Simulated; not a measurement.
Input file:

```
crystal:
  lattice:
    - [7.8852229175, -2.7315213444, 0.0]
    - [-6.308178334, -5.4630426888, 0.0]
    - [0.0, 0.0, -12.1448340132]
  atoms:
    - { symbol: W, position: [0.0952380952, 0.619047619, 0.25] }
    - { symbol: W, position: [0.380952381, 0.4761904762, 0.25] }
    - { symbol: W, position: [0.9523809524, 0.1904761905, 0.25] }
    - { symbol: W, position: [0.6666666667, 0.3333333333, 0.25] }
    - { symbol: W, position: [0.2380952381, 0.0476190476, 0.25] }
    - { symbol: W, position: [0.8095238095, 0.7619047619, 0.25] }
    - { symbol: W, position: [0.5238095238, 0.9047619048, 0.25] }
    - { symbol: W, position: [0.3333333333, 0.6666666667, 0.75], spin: 0.25 }
    - { symbol: W, position: [0.619047619, 0.5238095238, 0.75] }
    - { symbol: W, position: [0.1904761905, 0.2380952381, 0.75] }
    - { symbol: W, position: [0.9047619048, 0.380952381, 0.75], spin: 0.25 }
    - { symbol: W, position: [0.4761904762, 0.0952380952, 0.75] }
    - { symbol: W, position: [0.0476190476, 0.8095238095, 0.75], spin: 0.25 }
    - { symbol: W, position: [0.7619047619, 0.9523809524, 0.75] }
    - { symbol: Cl, position: [0.0952380952, 0.619047619, 0.8796577967], spin: 0.25 }
    - { symbol: S, position: [0.380952381, 0.4761904762, 0.8796577967] }
    - { symbol: S, position: [0.9523809524, 0.1904761905, 0.8796577967] }
    - { symbol: S, position: [0.6666666667, 0.3333333333, 0.8796577967] }
    - { symbol: S, position: [0.2380952381, 0.0476190476, 0.8796577967] }
    - { symbol: S, position: [0.8095238095, 0.7619047619, 0.8796577967] }
    - { symbol: S, position: [0.5238095238, 0.9047619048, 0.8796577967] }
    - { symbol: S, position: [0.3333333333, 0.6666666667, 0.3796577967] }
    - { symbol: S, position: [0.619047619, 0.5238095238, 0.3796577967] }
    - { symbol: S, position: [0.1904761905, 0.2380952381, 0.3796577967] }
    - { symbol: S, position: [0.9047619048, 0.380952381, 0.3796577967] }
    - { symbol: S, position: [0.4761904762, 0.0952380952, 0.3796577967] }
    - { symbol: S, position: [0.0476190476, 0.8095238095, 0.3796577967] }
    - { symbol: S, position: [0.7619047619, 0.9523809524, 0.3796577967] }
    - { symbol: S, position: [0.0952380952, 0.619047619, 0.6203422033] }
    - { symbol: S, position: [0.380952381, 0.4761904762, 0.6203422033] }
    - { symbol: S, position: [0.9523809524, 0.1904761905, 0.6203422033] }
    - { symbol: S, position: [0.6666666667, 0.3333333333, 0.6203422033] }
    - { symbol: S, position: [0.2380952381, 0.0476190476, 0.6203422033] }
    - { symbol: S, position: [0.8095238095, 0.7619047619, 0.6203422033] }
    - { symbol: S, position: [0.5238095238, 0.9047619048, 0.6203422033] }
    - { symbol: S, position: [0.3333333333, 0.6666666667, 0.1203422033] }
    - { symbol: S, position: [0.619047619, 0.5238095238, 0.1203422033] }
    - { symbol: S, position: [0.1904761905, 0.2380952381, 0.1203422033] }
    - { symbol: S, position: [0.9047619048, 0.380952381, 0.1203422033] }
    - { symbol: S, position: [0.4761904762, 0.0952380952, 0.1203422033] }
    - { symbol: S, position: [0.0476190476, 0.8095238095, 0.1203422033] }
    - { symbol: S, position: [0.7619047619, 0.9523809524, 0.1203422033] }
  host:
    lattice:
      - [3.154089167, 0.0, 0.0]
      - [-1.5770445835, 2.7315213444, 0.0]
      - [0.0, 0.0, 12.1448340132]
    atoms:
      - { symbol: W, position: [0.3333333333, 0.6666666667, 0.75] }
      - { symbol: W, position: [0.6666666667, 0.3333333333, 0.25] }
      - { symbol: S, position: [0.3333333333, 0.6666666667, 0.1203422033] }
      - { symbol: S, position: [0.6666666667, 0.3333333333, 0.6203422033] }
      - { symbol: S, position: [0.3333333333, 0.6666666667, 0.3796577967] }
      - { symbol: S, position: [0.6666666667, 0.3333333333, 0.8796577967] }
basis:
  ecutwfc: 420
  xc_grid: 2
kpoints:
  mp_grid: { grid: [2, 2, 2], shift: [0.0, 0.0, 0.0] }
hamiltonian:
  xc: pbe
  dispersion: d3bj
scf:
  occupations: { method: gaussian, width: 0.01 }
output:
  forces: true
  stress: false
  eigenvalues: true
  populations: true
  charged_corrections:
    defect_position: [0.0952381, 0.61904762, 0.8796578]
    epsilon: [[14.17, 0.0, 0.0], [0.0, 14.17, 0.0], [0.0, 0.0, 6.6534]]
  write_density: true
  write_potential: true
  elf: true
  volumetric_format: npy
magnetization:
  spin_polarized: true
relax:
  adjacent_minimum: "off"
  f_tol: 0.025
  max_steps: 45
```

Command:

```sh
dft run input.yaml --threads 4 --pin off --max-ram 6144MiB --backend cpu --events-out ev --progress --plain --runs-dir out
```

The fields are those of the relaxed geometry.

The program warned that a starting moment wasn't kept; spin-polarised, but the moments vanished.

All numbers below come from DFT PBE+D3(BJ), scalar-relativistic, plane waves, PAW.

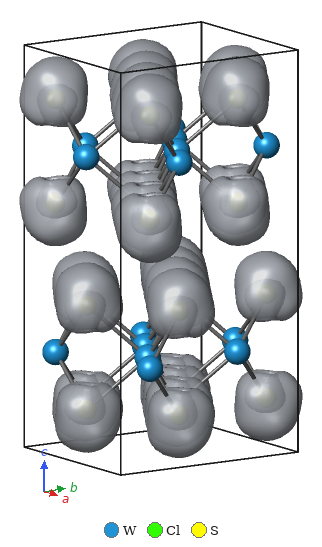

W14S27Cl (cell with a defect). Isosurface of the ELF at 0.75 (grey), seen slightly off an axis. Core shells and regions of very low density are left out. Sticks mark near contacts.

In a PAW calculation such maps are meaningful between the atoms, not at the nuclei.

Question: Where are the electrons localised?

Answer: The surface consists of one region wrapped around Cl (its valence shell) and 27 regions wrapped around S (the valence shell of each), counted in one cell of 42 atoms. Any copies at cell faces, edges or corners count once. Profiles from the grid: W–S (2.40 Å): the ELF peaks at about 0.85 in the valence shell of S, 0.8 Å from its nucleus, and is about 0.50 at the midpoint. W–Cl (2.51 Å): the ELF peaks at about 0.85 in the valence shell of Cl, 0.8 Å from its nucleus, and is about 0.30 at the midpoint.

A run of the PBE+D3(BJ) relaxation behind this (42 atoms in its input) needed 4.6 min (wall time) on 4 threads of Arm Neoverse V1, with a peak memory of 3.5 GiB. The machine was shared, so the time is rough. The program was a development build.
